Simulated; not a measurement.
Geometry relaxation of CoSi (part 1 of 3)

System: CoSi (slab, 20 atoms in the cell).
Method: DFT PBE, scalar-relativistic, plane waves, PAW, no spin polarisation.

The structure derives from an entry of the Crystallography Open Database.

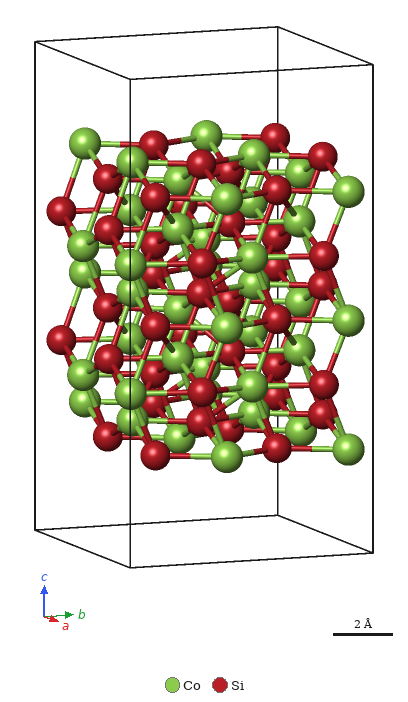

The starting structure (ball-and-stick view of the 2 × 2 repeat of the cell, with the vacuum cut short, seen slightly off an axis).

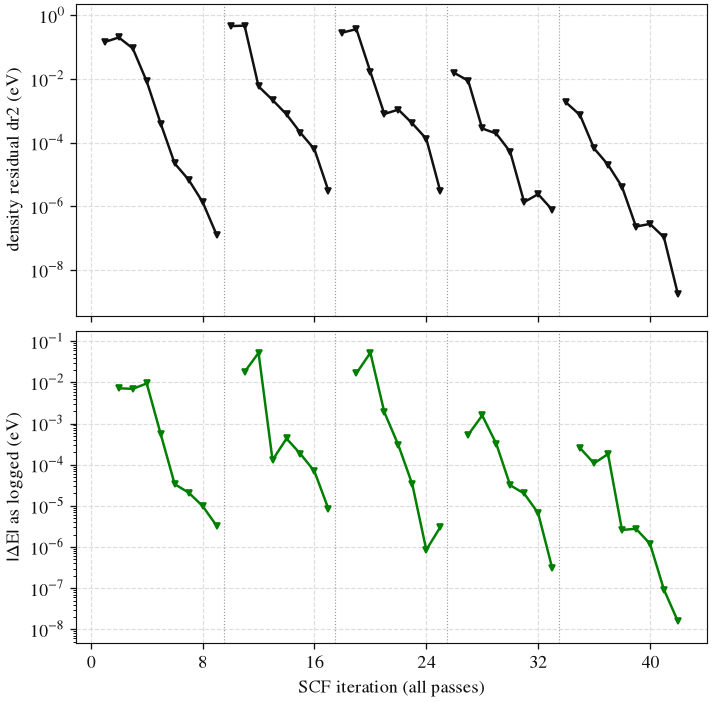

Convergence of the self-consistent field: density residual dr2 and size of the energy change against the SCF iteration. The dotted lines part the SCF passes of the relaxation: geometry steps, rejected trials and re-solves on a re-selected basis. The 5 passes take 8 to 9 iterations each, 42 in all.

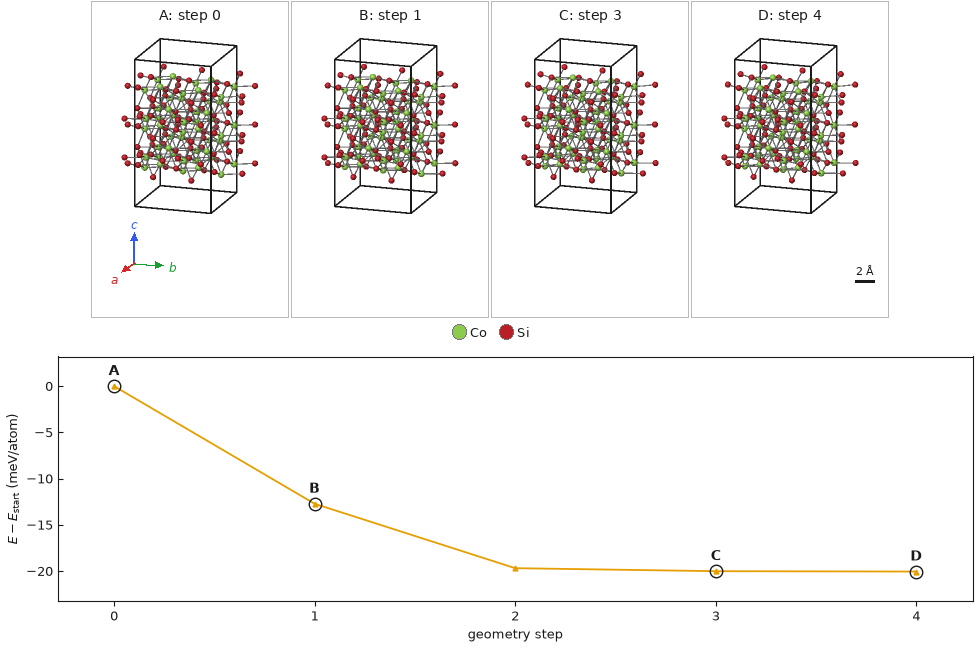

Frames of the relaxation (ball-and-stick view of the 2 × 2 repeat of the cell, with the vacuum cut short (origin shifted), with bonded neighbours outside it, seen slightly off an axis) above the curves, on which the letters mark them (the first geometry is step 0 here and step 1 in the log).

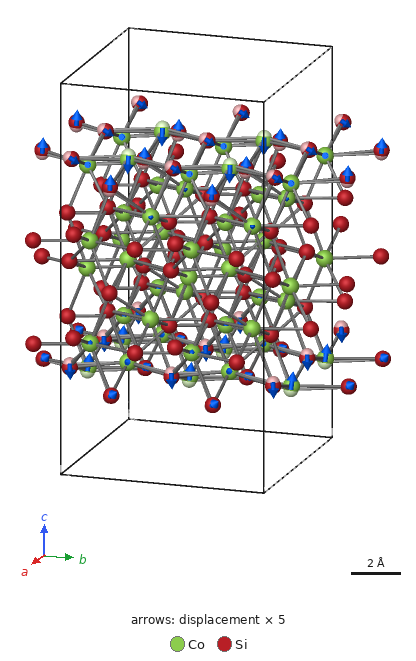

Start (faint) and end (solid) with the displacements as blue arrows, magnified 5 times (ball-and-stick view of the 2 × 2 repeat of the cell, with the vacuum cut short (origin shifted), with bonded neighbours outside it, seen slightly off an axis). The largest moves, 0.15 Å, are those of Co1 and Co20. Largest moves by element: Co 0.15 Å, Si 0.14 Å. The cell doesn't change. Distances before and after: Co1–Si3 2.432 → 2.299 Å, Co13–Si18 2.432 → 2.564 Å, Co16–Si18 2.317 → 2.412 Å, Co1–Si2 2.432 → 2.342 Å. Among the angles that change: Si18–Co20–Si18 136.7° → 150.0°, Co1–Si3–Co1 136.7° → 150.0°, Si15–Co20–Si18 68.6° → 75.6°. The energy falls by 20.0 meV per atom in 4 geometry steps. Largest force component: 1.1 eV/Å at the start, 0.0098 eV/Å at the end. (Atoms are counted from 1 in the order of the input.)

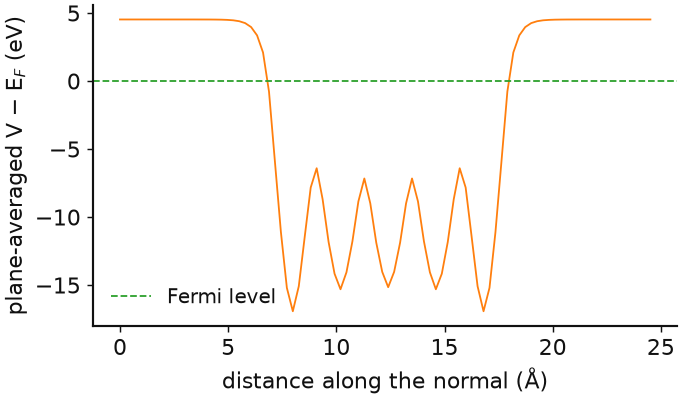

Plane average of the electrostatic potential energy of an electron across the cell, from the Fermi level. The vacuum level lies 4.54 eV above the Fermi level.

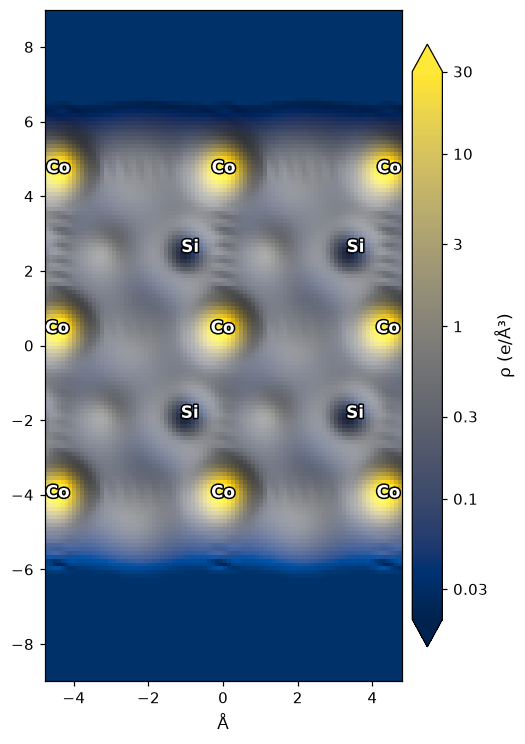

Valence charge density (pseudo) on the (100) plane of the calculation cell, a cut from vacuum to vacuum. Atoms in the plane: Co and Si. Co–Si (2.32 Å): ρ at the midpoint is about 0.48 e/Å³. Co–Si (2.32 Å): the density is about 0.48 e/Å³ at the midpoint. Co–Si (2.44 Å): the density is about 0.41 e/Å³ at the midpoint. The density dies away to nearly zero in the vacuum. The plotted fields are those of the smooth pseudo-waves, so they aren't physical inside the PAW spheres.

These pictures come from the run below.

**Input**
```yaml
crystal:
  lattice:
    - [4.4308490675, 0.0, 0.0]
    - [0.0, 4.4308490675, 0.0]
    - [0.0, 0.0, 24.7920088446]
  atoms:
    - { symbol: Co, position: [0.8549810878, 0.8549810878, 0.302516833] }
    - { symbol: Si, position: [0.6568402896, 0.3431597104, 0.3046295597] }
    - { symbol: Si, position: [0.3431597104, 0.8431597104, 0.3379287263] }
    - { symbol: Co, position: [0.1450189122, 0.3549810878, 0.340041453] }
    - { symbol: Co, position: [0.6450189122, 0.1450189122, 0.3918772615] }
    - { symbol: Si, position: [0.8431597104, 0.6568402896, 0.3939899882] }
    - { symbol: Si, position: [0.1568402896, 0.1568402896, 0.4272891548] }
    - { symbol: Co, position: [0.3549810878, 0.6450189122, 0.4294018815] }
    - { symbol: Co, position: [0.8549810878, 0.8549810878, 0.48123769] }
    - { symbol: Si, position: [0.6568402896, 0.3431597104, 0.4833504167] }
    - { symbol: Si, position: [0.3431597104, 0.8431597104, 0.5166495833] }
    - { symbol: Co, position: [0.1450189122, 0.3549810878, 0.51876231] }
    - { symbol: Co, position: [0.6450189122, 0.1450189122, 0.5705981185] }
    - { symbol: Si, position: [0.8431597104, 0.6568402896, 0.5727108452] }
    - { symbol: Si, position: [0.1568402896, 0.1568402896, 0.6060100118] }
    - { symbol: Co, position: [0.3549810878, 0.6450189122, 0.6081227385] }
    - { symbol: Co, position: [0.8549810878, 0.8549810878, 0.659958547] }
    - { symbol: Si, position: [0.6568402896, 0.3431597104, 0.6620712737] }
    - { symbol: Si, position: [0.3431597104, 0.8431597104, 0.6953704403] }
    - { symbol: Co, position: [0.1450189122, 0.3549810878, 0.697483167] }
basis:
  ecutwfc: 420
kpoints:
  mp_grid: { grid: [8, 8, 1] }
hamiltonian:
  xc: pbe
scf:
  occupations: { method: gaussian, width: 0.1 }
output:
  forces: true
  eigenvalues: true
  write_density: true
  write_potential: true
  elf: true
  volumetric_format: npy
relax:
  adjacent_minimum: "off"
  f_tol: 0.02
  max_steps: 60
efield:
  axis: 3
  dipole_correction: true
```

Launch command:
```bash
dft run input.yaml --threads 2 --pin off --max-ram 5120MiB --backend cpu --events-out ev --progress --plain --runs-dir out
```

**Output**
```
Engine: dft, x86_64-unknown-linux-gnu
Pseudopotentials: kind: paw
Pseudopotential: Co, paw, valence charge 17, recommended cutoff 420 eV (normal), Co.paw
Pseudopotential: Si, paw, valence charge 4, recommended cutoff 420 eV (normal), Si.paw
Functional definition: PBE
  parameter kappa = 0.804
  parameter beta = 0.06672455060314922
  exchange = pbe_x(kappa = kappa, mu = beta*pi^2/3)
  correlation = pbe_c(beta = beta)
Crystal: 20 atoms, lattice volume = 486.727 Å³
Basis set: ecut = 420 eV, 9611 PW (Γ), exchange–correlation on 60×60×360 points (8 copies of the dense FFT grid, shifted against one another)
Bands: 126, of which v1, the nominal top of the filled ones, is band 105 counted from 1 (104 counted from 0)
Symmetry: 1 space group operations
k-points: 34 of 64 (time reversal used)
Non-local potential: Co, projectors of the file, l = 0: 3, l = 1: 2, l = 2: 3, l = 3: 1
Non-local potential: Si, projectors of the file, l = 0: 2, l = 1: 2, l = 2: 2
PAW form: soft (Blöchl's): semilocal exchange-correlation on the pseudo side does not see the compensation charge
PAW one-centre angular grid: Co, 590 points (default); XC on 64 Gauss nodes
PAW one-centre angular grid: Si, 110 points (default); XC on 64 Gauss nodes
Initial density: superposition of atomic densities (neutral atoms: chi_scale 0, normalization atom), corrected by the library's trained network
Initial wavefunctions: pseudopotential atomic-orbital guess
Functional: x = pbe(κ = 0.804, μ = 0.2195149727645171), c = pbe(β = 0.06672455060314922)
SCF iter   1: F=—  HF=-57626.668437 eV  |F-HF|=—  |Δ(HF+E_count)|=         —  Δρ=6.61e-3  dr2=1.47e-1  ethr=1.77e-3  p=0.000 e·Å  D=5.70e-14 V/Å  ΔV_dip=-0.00 eV  dr2_dipole=5.56e-7  V_vac-E_F(+/−)=4.58/4.58 eV  ⟨swp⟩=9.2  Hψ=22781  notcnv=0  defer=66
efield: sawtooth ramp at fractional position 0.9500 (placed from the atoms, in the widest stretch of the axis that holds none; the zero of the levels goes with the place), width 0.1000; the density the first Hamiltonian is built on has a dipole p = 0.000 e·Å; the dipole correction subtracts the counter field D = 5.70e-14 V/Å, which shifts the + side's vacuum level by -0.00 eV against the − side's; the planar-averaged density in the ramp window peaks in size at 3.6e-5 e/Å³
preconditioner: auto → LDOS  [metal: Δε(μ)=0.026 eV  Ē_g=5.935 eV  σ=0.100 eV  W_gap=0.14  n_scr=114 (ndim 8)  ℏωp=19.2 eV  f_vac=0.488  D(μ)=8.65/eV (n_scr^D=50)  β→1.0]
SCF iter   2: F=—  HF=-57626.675644 eV  |F-HF|=—  |Δ(HF+E_count)|=   7.21e-3  Δρ=7.62e-3  dr2=2.04e-1  ethr=7.01e-5  p=0.000 e·Å  D=8.87e-7 V/Å  ΔV_dip=-0.00 eV  dr2_dipole=3.22e-7  V_vac-E_F(+/−)=4.50/4.50 eV  ⟨swp⟩=2.6  Hψ=9217  notcnv=0  defer=423
SCF iter   3: F=—  HF=-57626.668650 eV  |F-HF|=—  |Δ(HF+E_count)|=   6.99e-3  Δρ=5.24e-3  dr2=9.26e-2  ethr=7.01e-5  p=-0.000 e·Å  D=-1.29e-6 V/Å  ΔV_dip=0.00 eV  dr2_dipole=2.24e-8  V_vac-E_F(+/−)=4.53/4.53 eV  ⟨swp⟩=2.2  Hψ=6783  notcnv=0  defer=423
SCF iter   4: F=—  HF=-57626.659197 eV  |F-HF|=—  |Δ(HF+E_count)|=   9.45e-3  Δρ=1.48e-3  dr2=8.45e-3  ethr=4.41e-5  p=-0.000 e·Å  D=-2.05e-8 V/Å  ΔV_dip=0.00 eV  dr2_dipole=7.94e-8  V_vac-E_F(+/−)=4.52/4.52 eV  ⟨swp⟩=2.1  Hψ=5261  notcnv=0  defer=423
SCF iter   5: F=—  HF=-57626.658642 eV  |F-HF|=—  |Δ(HF+E_count)|=   5.55e-4  Δρ=3.35e-4  dr2=3.99e-4  ethr=4.02e-6  p=-0.000 e·Å  D=-1.20e-6 V/Å  ΔV_dip=0.00 eV  dr2_dipole=4.37e-8  V_vac-E_F(+/−)=4.52/4.52 eV  ⟨swp⟩=2.1  Hψ=6185  notcnv=0  defer=315
SCF iter   6: F=—  HF=-57626.658676 eV  |F-HF|=—  |Δ(HF+E_count)|=   3.37e-5  Δρ=6.84e-5  dr2=2.23e-5  ethr=1.90e-7  p=-0.000 e·Å  D=-5.58e-7 V/Å  ΔV_dip=0.00 eV  dr2_dipole=1.37e-8  V_vac-E_F(+/−)=4.51/4.51 eV  ⟨swp⟩=2.2  Hψ=7377  notcnv=0  defer=184
iter 7 did not close the SCF: its close was put off until two iterations running show no level that it waits for move by more than its bar (scf_convergence_deferred on its scf_iter line)
SCF iter   7: F=-57626.658706 eV  HF=-57626.658697 eV  |F-HF|=8.82e-6  |Δ(HF+E_count)|=   2.10e-5  Δρ=4.13e-5  dr2=6.82e-6  ethr=4.76e-9  p=-0.000 e·Å  D=-2.98e-7 V/Å  ΔV_dip=0.00 eV  dr2_dipole=5.49e-9  V_vac-E_F(+/−)=4.51/4.51 eV  ⟨swp⟩=26.0  Hψ=52173  notcnv=0
iter 8 did not close the SCF: its close was put off until two iterations running show no level that it waits for move by more than its bar (scf_convergence_deferred on its scf_iter line)
SCF iter   8: F=-57626.658710 eV  HF=-57626.658707 eV  |F-HF|=2.79e-6  |Δ(HF+E_count)|=   9.89e-6  Δρ=1.84e-5  dr2=1.36e-6  ethr=3.25e-9  p=-0.000 e·Å  D=-1.89e-7 V/Å  ΔV_dip=0.00 eV  dr2_dipole=1.04e-9  V_vac-E_F(+/−)=4.51/4.51 eV  ⟨swp⟩=14.3  Hψ=40311  notcnv=0
SCF iter   9: F=-57626.658711 eV  HF=-57626.658710 eV  |F-HF|=4.09e-7  |Δ(HF+E_count)|=   3.28e-6  Δρ=4.62e-6  dr2=1.27e-7  ethr=6.46e-10  p=-0.000 e·Å  D=-3.03e-8 V/Å  ΔV_dip=0.00 eV  dr2_dipole=2.28e-12  V_vac-E_F(+/−)=4.51/4.51 eV  ⟨swp⟩=13.0  Hψ=38594  notcnv=0
SCF 1 converged in 9 iterations: F = -57626.658711 eV  dr2 = 1.27e-7
  greatest PAW one-centre occupation: 1.001 electrons in one spin orbital (limit 2), on the Co atom at site 19 (counted from 0), in its partial waves of l = 1
relax step   1: F+E_penalty+E_count = -57626.65871069 eV  Δ(F+E_penalty+E_count) = +0.000e0 eV  max|allowed force component| = 1.119e0 eV/Å  Δτ_max = 0.0000 Å  (9 SCF iters, dr2 threshold 1.00e-5 eV, accepted)
Initial density: handed on by an earlier stage of this run
Initial wavefunctions: those handed on with the density
iter 1 solved again at ethr=2.44e-4 eV; its pass at ethr=3.10e-3 eV (dr2=5.13e-1 eV) is discarded
```

Time and hardware: the PBE relaxation behind this (20 atoms in its input) took 20 min (wall time) on 2 threads of Intel Xeon at 2.7 GHz, with a peak memory of 1.9 GiB. The host was shared, and the program was a development build.
